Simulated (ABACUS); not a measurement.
**Electronic-structure run of ZrSe₂ (part 2 of 2)**

ZrSe₂ (P-3m1, 3 atoms in the cell); Kohn-Sham DFT of a periodic cell, PBE, unnamed-code NC PBE, no spin polarisation (ABACUS 3.10.1); cutoff 1360.57 eV, 7×7×5 k-mesh, fermi-dirac of 0.05 eV. The structure derives from an entry of the Crystallography Open Database. The settings are looser than a standard set-up, so the numbers are not reference values.

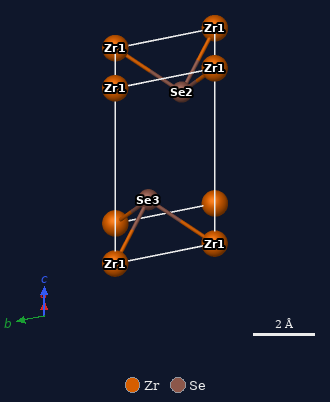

**Figure 1.** The structure as given in the input (ball-and-stick view of the cell of the calculation, seen at an oblique angle; atoms are numbered from 1 in the order of the input).

What the program printed, continued
```
----------------------------------------------------------

 LCAO ALGORITHM --------------- ION=   1  ELEC=   7--------------------------------

 Density error is 1.69712224103e-05
----------------------------------------------------------
     Energy           Rydberg                 eV
----------------------------------------------------------
 E_KohnSham     -586.2640096994      -7976.5310642391
 E_Harris       -586.2646827352      -7976.5402213616
 E_Fermi        0.7011138887         9.5391438339
----------------------------------------------------------

 LCAO ALGORITHM --------------- ION=   1  ELEC=   8--------------------------------

 Density error is 3.4017893001e-06
----------------------------------------------------------
     Energy           Rydberg                 eV
----------------------------------------------------------
 E_KohnSham     -586.2640097017      -7976.5310642703
 E_Harris       -586.2641398621      -7976.5328351937
 E_Fermi        0.7011125991         9.5391262870
----------------------------------------------------------

 LCAO ALGORITHM --------------- ION=   1  ELEC=   9--------------------------------

 Density error is 3.54741430339e-07
----------------------------------------------------------
     Energy           Rydberg                 eV
----------------------------------------------------------
 E_KohnSham     -586.2640097018      -7976.5310642717
 E_Harris       -586.2640219637      -7976.5312311031
 E_Fermi        0.7011122178         9.5391210993
----------------------------------------------------------

 LCAO ALGORITHM --------------- ION=   1  ELEC=  10--------------------------------

 Density error is 1.47426672349e-08
----------------------------------------------------------
     Energy           Rydberg                 eV
----------------------------------------------------------
 E_KohnSham     -586.2640097018      -7976.5310642721
 E_KS(sigma->0) -586.2639508199      -7976.5302631424
 E_Harris       -586.2640099897      -7976.5310681893
 E_band         -64.1757455507       -873.1558128876
 E_one_elec     -323.5122389412      -4401.6098223383
 E_Hartree      172.1047434485       2341.6051637274
 E_xc           -117.0996024483      -1593.2218268318
 E_Ewald        -317.7567939969      -4323.3029765699
 E_entropy(-TS) -0.0001177639        -0.0016022595
 E_descf        0.0000000000         0.0000000000
 E_exx          0.0000000000         0.0000000000
 E_Fermi        0.7011121970         9.5391208161
----------------------------------------------------------

 charge density convergence is achieved
 final etot is -7976.5310643 eV
 EFERMI = 9.5391208161 eV

 STATE ENERGY(eV) AND OCCUPATIONS    NSPIN == 1
 1/32 kpoint (Cartesian) = 0.0000 0.0000 0.0000 (2217 pws)
       1       -40.4122     0.00816327
       2       -37.4490     0.00816327
       3       -37.4490     0.00816327
       4       -37.4489     0.00816327
       5       -37.4489     0.00816327
       6       -37.4358     0.00816327
       7       -37.4352     0.00816327
       8       -37.4337     0.00816327
       9       -37.4337     0.00816327
      10       -37.4333     0.00816327
      11       -37.4333     0.00816327
      12       -18.5126     0.00816327
      13       -18.4667     0.00816327
      14       -18.4667     0.00816327
      15       -4.24144     0.00816327
      16       -2.83495     0.00816327
      17        4.54462     0.00816327
      18        6.16139     0.00816327
      19        6.16139     0.00816327
      20        9.31405     0.00807370
      21        9.31405     0.00807370
      22        9.49496     0.00577539
      23        9.97746    1.27180e-06
      24        9.97746    1.27180e-06
      25        10.9481    4.71328e-15
      26        13.8402    3.57641e-40
      27        13.8402    3.57641e-40
      28        15.6660    4.94475e-56

 2/32 kpoint (Cartesian) = -0.14286 0.082479 0.0000 (2218 pws)
       1       -40.4100      0.0489796
       2       -37.4490      0.0489796
       3       -37.4489      0.0489796
       4       -37.4487      0.0489796
       5       -37.4483      0.0489796
       6       -37.4357      0.0489796
       7       -37.4352      0.0489796
       8       -37.4336      0.0489796
       9       -37.4335      0.0489796
      10       -37.4333      0.0489796
      11       -37.4333      0.0489796
      12       -18.5075      0.0489796
      13       -18.5018      0.0489796
      14       -18.4749      0.0489796
      15       -4.05258      0.0489796
      16       -2.89247      0.0489796
      17        4.82950      0.0489796
      18        6.03026      0.0489796
      19        6.30507      0.0489796
      20        7.84056      0.0489796
      21        8.56785      0.0489796
      22        9.37413      0.0472370
      23        10.2304    4.85020e-08
      24        10.6971    4.28904e-12
      25        11.1823    2.61756e-16
      26        13.7927    5.54070e-39
      27        13.8385    2.21737e-39
      28        16.7633    8.74732e-65

 3/32 kpoint (Cartesian) = -0.28571 0.16496 0.0000 (2215 pws)
       1       -40.4052      0.0489796
       2       -37.4490      0.0489796
       3       -37.4486      0.0489796
       4       -37.4485      0.0489796
       5       -37.4469      0.0489796
       6       -37.4356      0.0489796
       7       -37.4352      0.0489796
       8       -37.4334      0.0489796
       9       -37.4333      0.0489796
      10       -37.4333      0.0489796
      11       -37.4330      0.0489796
      12       -18.5949      0.0489796
      13       -18.4932      0.0489796
      14       -18.4805      0.0489796
      15       -3.59726      0.0489796
      16       -2.98981      0.0489796
      17        5.39995      0.0489796
      18        5.89702      0.0489796
      19        6.22091      0.0489796
      20        6.53788      0.0489796
      21        8.00193      0.0489796
      22        8.53341      0.0489796
      23        10.0784    1.01439e-06
      24        11.1602    4.06912e-16
      25        11.5772    9.72222e-20
      26        14.0493    3.27632e-41
      27        14.2593    4.90551e-43
      28        18.3545    1.32000e-78

 4/32 kpoint (Cartesian) = -0.42857 0.24744 0.0000 (2221 pws)
       1       -40.4015      0.0489796
       2       -37.4489      0.0489796
       3       -37.4484      0.0489796
       4       -37.4484      0.0489796
       5       -37.4458      0.0489796
       6       -37.4356      0.0489796
       7       -37.4351      0.0489796
       8       -37.4334      0.0489796
       9       -37.4333      0.0489796
      10       -37.4331      0.0489796
      11       -37.4329      0.0489796
      12       -18.6648      0.0489796
      13       -18.5076      0.0489796
      14       -18.4625      0.0489796
      15       -3.29369      0.0489796
      16       -2.91340      0.0489796
      17        4.59658      0.0489796
      18        6.22029      0.0489796
      19        6.53752      0.0489796
      20        6.68427      0.0489796
      21        7.50366      0.0489796
      22        7.99187      0.0489796
      23        9.93132    1.91977e-05
      24        11.2197    1.23789e-16
      25        11.6561    2.00469e-20
      26        14.3637    6.08506e-44
      27        14.7876    1.26478e-47
      28        18.8782    3.73082e-83

 5/32 kpoint (Cartesian) = -0.14286 0.24744 0.0000 (2228 pws)
       1       -40.4065      0.0489796
       2       -37.4489      0.0489796
       3       -37.4487      0.0489796
       4       -37.4486      0.0489796
       5       -37.4473      0.0489796
       6       -37.4356      0.0489796
       7       -37.4352      0.0489796
       8       -37.4334      0.0489796
       9       -37.4334      0.0489796
      10       -37.4333      0.0489796
      11       -37.4331      0.0489796
      12       -18.5644      0.0489796
      13       -18.4969      0.0489796
      14       -18.4843      0.0489796
      15       -3.72475      0.0489796
      16       -2.97358      0.0489796
      17        5.35315      0.0489796
      18        5.88926      0.0489796
      19        6.27436      0.0489796
      20        6.88326      0.0489796
      21        7.69832      0.0489796
      22        8.91950      0.0489794
      23        10.3577    3.80306e-09
      24        11.0604    2.99201e-15
      25        11.5048    4.13336e-19
      26        13.6155    1.91843e-37
      27        14.2467    6.31783e-43
      28        18.0538    5.40256e-76

 6/32 kpoint (Cartesian) = -0.28571 0.32991 0.0000 (2227 pws)
       1       -40.4023      0.0979592
       2       -37.4487      0.0979592
       3       -37.4485      0.0979592
       4       -37.4484      0.0979592
       5       -37.4461      0.0979592
       6       -37.4355      0.0979592
       7       -37.4352      0.0979592
       8       -37.4334      0.0979592
       9       -37.4333      0.0979592
      10       -37.4332      0.0979592
      11       -37.4329      0.0979592
      12       -18.6317      0.0979592
      13       -18.5229      0.0979592
      14       -18.4667      0.0979592
      15       -3.29479      0.0979592
      16       -3.02170      0.0979592
      17        5.18269      0.0979592
      18        5.84447      0.0979592
      19        6.31998      0.0979592
      20        6.68838      0.0979592
      21        7.31714      0.0979592
      22        8.05350      0.0979592
      23        10.4235    2.04069e-09
      24        11.3114    3.95875e-17
      25        11.6010    1.20834e-19
      26        13.7803    1.41989e-38
      27        14.7090    1.21911e-46
      28        18.9062    4.26347e-83

[... levels at 26 further k points ...]

 correction force for each atom along direction 1 is -2.72652e-14
 correction force for each atom along direction 2 is -2.61897e-14
 correction force for each atom along direction 3 is 4.54891e-14
------------------------------------------------------------------------------------------
 TOTAL-FORCE (eV/Angstrom)
------------------------------------------------------------------------------------------
                       Zr1         0.0000000000         0.0000000000         0.0000000000
                       Se1         0.0000000000         0.0000000000        -0.6430882459
                       Se2         0.0000000000         0.0000000000         0.6430882459
------------------------------------------------------------------------------------------

----------------------------------------------------------------
 TOTAL-STRESS (KBAR)
----------------------------------------------------------------
        50.0019766813        -0.0000000000         0.0000000000
         0.0000000000        50.0019766795         0.0000000000
         0.0000000000        -0.0000000000        37.5601976038
----------------------------------------------------------------
 TOTAL-PRESSURE: 45.854717 KBAR

 --------------------------------------------
 !FINAL_ETOT_IS -7976.5310642721260592 eV
 --------------------------------------------
```

Standard output
```
ABACUS v3.10.1

               Atomic-orbital Based Ab-initio Computation at UStc

%%%%%%%%%%%%%%%%%%%%%%%%%%%%%%%%%%%%%%%%%%%%%%%%%%%%%%%%%%%%%%%%%%%%%%%%%%%%%%%%%%%%%%%%%%%%%%%%%%%%%%%%%
 Warning: the number of valence electrons in pseudopotential > 4 for Zr: [Kr] 4d2 5s2
 Warning: the number of valence electrons in pseudopotential > 6 for Se: [Ar] 3d10 4s2 4p4
 Pseudopotentials with additional electrons can yield (more) accurate outcomes, but may be less efficient.
 If you're confident that your chosen pseudopotential is appropriate, you can safely ignore this warning.
%%%%%%%%%%%%%%%%%%%%%%%%%%%%%%%%%%%%%%%%%%%%%%%%%%%%%%%%%%%%%%%%%%%%%%%%%%%%%%%%%%%%%%%%%%%%%%%%%%%%%%%%%

 UNIFORM GRID DIM        : 45 * 45 * 75
 UNIFORM GRID DIM(BIG)   : 9 * 9 * 15
 ---------------------------------------------------------
 Self-consistent calculations for electrons
 ---------------------------------------------------------
 SPIN    KPOINTS         PROCESSORS  THREADS     NBASE
 1       32              4           4           28
 ---------------------------------------------------------
 Use Systematically Improvable Atomic bases
 ---------------------------------------------------------
 ELEMENT ORBITALS        NBASE       NATOM       XC
 Zr      2s1p1d-8au      10          1
 Se      1s1p1d-7au      9           2
 ---------------------------------------------------------
 Initial plane wave basis and FFT box
 ---------------------------------------------------------
 -------------------------------------------
 SELF-CONSISTENT :
 -------------------------------------------
 START CHARGE      : atomic
 ITER       ETOT/eV          EDIFF/eV         DRHO
 GE1     -7.97529830e+03   0.00000000e+00   4.7638e-02
 GE2     -7.97528164e+03   1.66586005e-02   5.4616e-02
 GE3     -7.97649010e+03  -1.20846272e+00   1.3286e-02
 GE4     -7.97653068e+03  -4.05723296e-02   1.0690e-03
 GE5     -7.97653105e+03  -3.69542831e-04   2.7987e-04
 GE6     -7.97653106e+03  -1.84684956e-05   3.1036e-05
 GE7     -7.97653106e+03   7.57880099e-08   1.6971e-05
 GE8     -7.97653106e+03  -3.12451334e-08   3.4018e-06
 GE9     -7.97653106e+03  -1.33333193e-09   3.5474e-07
 GE10    -7.97653106e+03  -4.70223789e-10   1.4743e-08
----------------------------------------------------------------
 TOTAL-STRESS (KBAR)
----------------------------------------------------------------
        50.0019766813        -0.0000000000         0.0000000000
         0.0000000000        50.0019766795         0.0000000000
         0.0000000000        -0.0000000000        37.5601976038
----------------------------------------------------------------
 TOTAL-PRESSURE: 45.854717 KBAR
```

File mulliken.txt
```
 0
CALCULATE THE MULLIkEN ANALYSIS FOR EACH ATOM
 Total charge:	44
Decomposed Mulliken populations
0                             Zeta of Zr              Spin 1
s                                      0              2.0011
s                                      1              0.5094
SUM OVER M+Zeta                                       2.5104

pz                                     0              1.9999
px                                     0              1.9991
py                                     0              1.9990
SUM OVER M                                            5.9980
SUM OVER M+Zeta                                       5.9980

dz^2                                   0              0.4302
dxz                                    0              0.5755
dyz                                    0              0.6694
dx^2-y^2                               0              0.5149
dxy                                    0              0.6498
SUM OVER M                                            2.8399
SUM OVER M+Zeta                                       2.8399

SUM OVER M+Zeta+L                                    11.3484

Total Charge on atom:                 Zr             11.3484


1                             Zeta of Se              Spin 1
s                                      0              1.9311
SUM OVER M+Zeta                                       1.9311

pz                                     0              1.4567
px                                     0              1.4925
py                                     0              1.4454
SUM OVER M                                            4.3946
SUM OVER M+Zeta                                       4.3946

dz^2                                   0              2.0000
dxz                                    0              2.0001
dyz                                    0              2.0001
dx^2-y^2                               0              2.0000
dxy                                    0              2.0000
SUM OVER M                                           10.0001
SUM OVER M+Zeta                                      10.0001

SUM OVER M+Zeta+L                                    16.3258

Total Charge on atom:                 Se             16.3258


2                             Zeta of Se              Spin 1
s                                      0              1.9311
SUM OVER M+Zeta                                       1.9311

pz                                     0              1.4567
px                                     0              1.4925
py                                     0              1.4454
SUM OVER M                                            4.3946
SUM OVER M+Zeta                                       4.3946

dz^2                                   0              2.0000
dxz                                    0              2.0001
dyz                                    0              2.0001
dx^2-y^2                               0              2.0000
dxy                                    0              2.0000
SUM OVER M                                           10.0001
SUM OVER M+Zeta                                      10.0001

SUM OVER M+Zeta+L                                    16.3258

Total Charge on atom:                 Se             16.3258
```

This output came from the following input.

Input file
```
INPUT_PARAMETERS
suffix              ZrSe2
calculation         scf
basis_type          lcao
pseudo_dir          ./
orbital_dir         ./
symmetry            1
dft_functional      pbe
ecutwfc             100
pseudo_rcut         10
nspin               1
nbands              28
ks_solver           genelpa
smearing_method     fd
smearing_sigma      0.00367493
scf_thr             1e-07
scf_nmax            100
mixing_type         broyden
mixing_beta         0.7
cal_force           1
cal_stress          1
out_mul             1
out_chg             1
```

File STRU
```
ATOMIC_SPECIES
Zr 91.2240 Zr.upf
Se 78.9710 Se.upf

NUMERICAL_ORBITAL
Zr_confined-atom_8au_2s1p1d.orb
Se_confined-atom_7au_1s1p1d.orb

LATTICE_CONSTANT
7.1771798213

LATTICE_VECTORS
1.0000000000 0.0000000000 0.0000000000
-0.5000000000 0.8660254038 0.0000000000
0.0000000000 0.0000000000 1.6303317536

ATOMIC_POSITIONS
Cartesian

Zr
0.0
1
0.0000000000 0.0000000000 0.0000000000 1 1 1

Se
0.0
2
0.5000000000 0.2886751346 1.2227488152 1 1 1
0.0000000000 0.5773502692 0.4075829384 1 1 1
```

File KPT
```
K_POINTS
0
Gamma
7 7 5 0 0 0
```

Run as:
```bash
OMP_NUM_THREADS=1 mpirun -np 4 abacus > log
```

Results in brief

```csv
quantity,value
outcome,converged
space group (tolerance 0.01 Å),P-3m1 (164)
electrons treated,44
free energy,−7976.5311 eV
Fermi energy of the self-consistent step,9.539 eV
gap on the k-point mesh,0.17 eV
pressure,4.59 GPa
largest force (length of the vector),0.643 eV/Å
hardware,"4 threads of Intel Xeon (Sapphire Rapids), 16 GiB of memory available, shared host"
```

The settings depart from the standard set-up of this series, which can bear on the numbers. Points of doubt noted for this run: home made orbitals.
